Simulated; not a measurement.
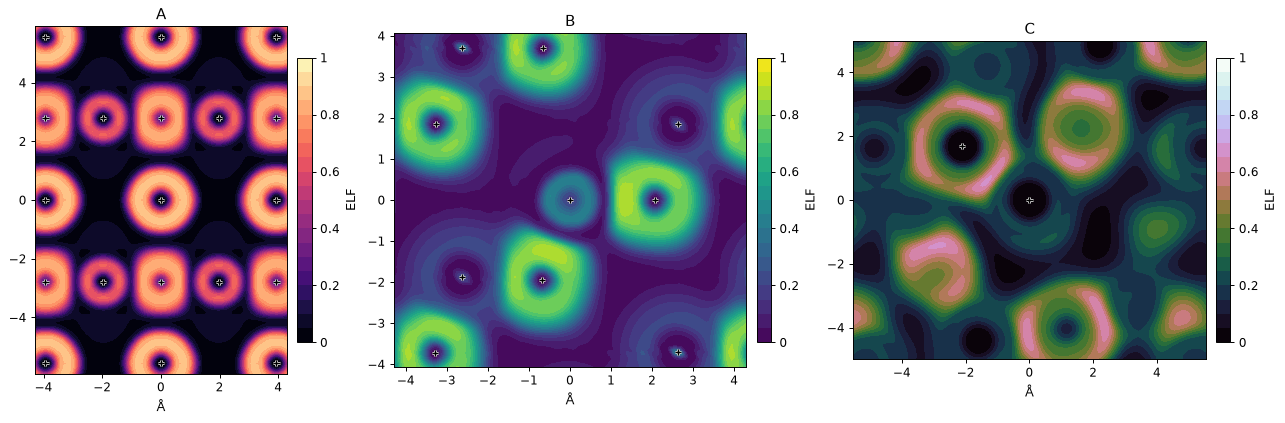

The ELF of 3 systems, each on a plane through atoms (crosses mark nuclei in the plane).

Theory: DFT PBE, scalar-relativistic, plane waves, PAW.

System 1: MgGa₁₅N₁₆ (cell with a defect), the (101̄) plane of the calculation cell. Spin-polarised.

```xyz
32
Lattice="-4.5485 4.5485 4.5485 4.5485 -4.5485 4.5485 4.5485 4.5485 -4.5485" Properties=species:S:1:pos:R:3 pbc="T T T"
Mg   -0.0021    4.5495    0.0045
Ga    0.0060    2.2733    2.2807
Ga    4.5463    4.5496    0.0045
Ga    2.2702    2.2774    4.5611
Ga    4.5545    2.2775    2.2767
Ga   -2.2784    4.5578    2.2807
Ga   -2.2746    2.2774    4.5448
Ga    4.5462    0.0012    0.0044
Ga    2.2740    4.5416    2.2807
Ga    4.5380   -2.2750    2.2767
Ga    4.5465    4.5498   -4.5440
Ga    2.2741    2.2735    0.0125
Ga    4.5382    2.2774   -2.2679
Ga    2.2701   -0.0071    2.2768
Ga    6.8185    2.2734   -0.0038
Ga    2.2740    4.5579   -2.2718
N    -1.1907    5.7382    1.1931
N    -1.1314    3.4204    3.4128
N     3.4060    5.6788    1.1336
N     5.6754   -1.1280    1.1446
N     3.4171    3.4095    3.4237
N     1.1270    1.1414   -1.1248
N     1.1270    7.9580    1.1337
N     3.4171    1.1304    1.1448
N     1.1269    5.6788    3.4129
N     3.3577   -1.1874    3.3645
N    -1.1314    1.1414    1.1336
N     1.1866    3.3608    1.1933
N     3.4060    3.4205   -1.1247
N     1.1380    1.1303    3.4239
N     1.1380   -1.1280    5.6822
N     1.1864    5.7383   -1.1842
```

System 2: ZnSb, the (111) plane of the conventional cell. Space group Pbca.

```cif
data_structure
_symmetry_space_group_name_H-M 'P 1'
_symmetry_Int_Tables_number 1
_cell_length_a 6.2823
_cell_length_b 7.8143
_cell_length_c 8.2180
_cell_angle_alpha 90.000
_cell_angle_beta 90.000
_cell_angle_gamma 90.000
_cell_volume 403.44
loop_
_atom_site_label
_atom_site_type_symbol
_atom_site_fract_x
_atom_site_fract_y
_atom_site_fract_z
_atom_site_occupancy
Zn1 Zn 0.45927 0.10636 0.87283 1
Zn2 Zn 0.04073 0.89364 0.37283 1
Zn3 Zn 0.95927 0.39364 0.12717 1
Zn4 Zn 0.54073 0.60636 0.62717 1
Zn5 Zn 0.54073 0.89364 0.12717 1
Zn6 Zn 0.95927 0.10636 0.62717 1
Zn7 Zn 0.04073 0.60636 0.87283 1
Zn8 Zn 0.45927 0.39364 0.37283 1
Sb1 Sb 0.14158 0.08300 0.10937 1
Sb2 Sb 0.35842 0.91700 0.60937 1
Sb3 Sb 0.64158 0.41700 0.89063 1
Sb4 Sb 0.85842 0.58300 0.39063 1
Sb5 Sb 0.85842 0.91700 0.89063 1
Sb6 Sb 0.64158 0.08300 0.39063 1
Sb7 Sb 0.35842 0.58300 0.10937 1
Sb8 Sb 0.14158 0.41700 0.60937 1
```

System 3: SrTiO₃, the (110) plane of the calculation cell. Space group Pm-3m; computed without spin polarisation.

```xyz
40
Lattice="7.8728 0.0000 0.0000 0.0000 0.0000 -7.8728 0.0000 7.8728 0.0000" Properties=species:S:1:pos:R:3 pbc="T T T"
Sr    1.9682    1.9682   -1.9682
Sr    1.9682    1.9682   -5.9046
Sr    1.9682    5.9046   -1.9682
Sr    1.9682    5.9046   -5.9046
Sr    5.9046    1.9682   -1.9682
Sr    5.9046    1.9682   -5.9046
Sr    5.9046    5.9046   -1.9682
Sr    5.9046    5.9046   -5.9046
Ti    0.0000    3.9364    0.0000
Ti    0.0000    3.9364   -3.9364
Ti    0.0000    0.0000    0.0000
Ti    0.0000    0.0000   -3.9364
Ti    3.9364    3.9364    0.0000
Ti    3.9364    3.9364   -3.9364
Ti    3.9364    0.0000    0.0000
Ti    3.9364    0.0000   -3.9364
O     1.9682    3.9364   -3.9364
O     1.9682    3.9364    0.0000
O     1.9682    0.0000   -3.9364
O     1.9682    0.0000    0.0000
O     5.9046    3.9364   -3.9364
O     5.9046    3.9364    0.0000
O     5.9046    0.0000   -3.9364
O     5.9046    0.0000    0.0000
O     0.0000    1.9682   -3.9364
O     0.0000    1.9682    0.0000
O     0.0000    5.9046   -3.9364
O     0.0000    5.9046    0.0000
O     3.9364    1.9682   -3.9364
O     3.9364    1.9682    0.0000
O     3.9364    5.9046   -3.9364
O     3.9364    5.9046    0.0000
O     0.0000    3.9364   -1.9682
O     0.0000    3.9364   -5.9046
O     0.0000    0.0000   -1.9682
O     0.0000    0.0000   -5.9046
O     3.9364    3.9364   -1.9682
O     3.9364    3.9364   -5.9046
O     3.9364    0.0000   -1.9682
O     3.9364    0.0000   -5.9046
```

Match each panel to its system.

Panel A is system 3, SrTiO₃: the plane holds Sr, Ti and O. Ti–O (1.97 Å): the ELF peaks at about 0.85 in the valence shell of O, 0.6 Å from its nucleus, and is about 0.20 at the midpoint (no shared electron pair shows on this line). Panel B is system 1, MgGa₁₅N₁₆: the plane holds Mg, Ga and N. Ga–N (1.94 Å): the ELF peaks at about 0.85 in the valence shell of N, 0.7 Å from its nucleus, and is about 0.45 at the midpoint. Panel C is system 2, ZnSb: the plane holds Zn and Sb. Zn–Sb (2.70 Å): the ELF peaks at about 0.65 between the atoms.

Wall time of the runs: PBE single point (40 atoms), 3.6 s on 8 threads of Intel Xeon Platinum 8259CL (Skylake/Cascade Lake); PBE relaxation (32 atoms), 38 s on 8 threads of AMD EPYC 9R45 (Zen 5); PBE cell relaxation (16 atoms), 79 s on 8 threads of Intel Xeon 6975P-C (Granite Rapids). Launch command: `dft run input.yaml --threads 8 --pin off --max-ram 22528MiB --backend cpu --events-out ev --progress --plain --runs-dir out`. The times give a sense of scale, and aren't a controlled comparison. The hosts were shared, and the program was a development build.
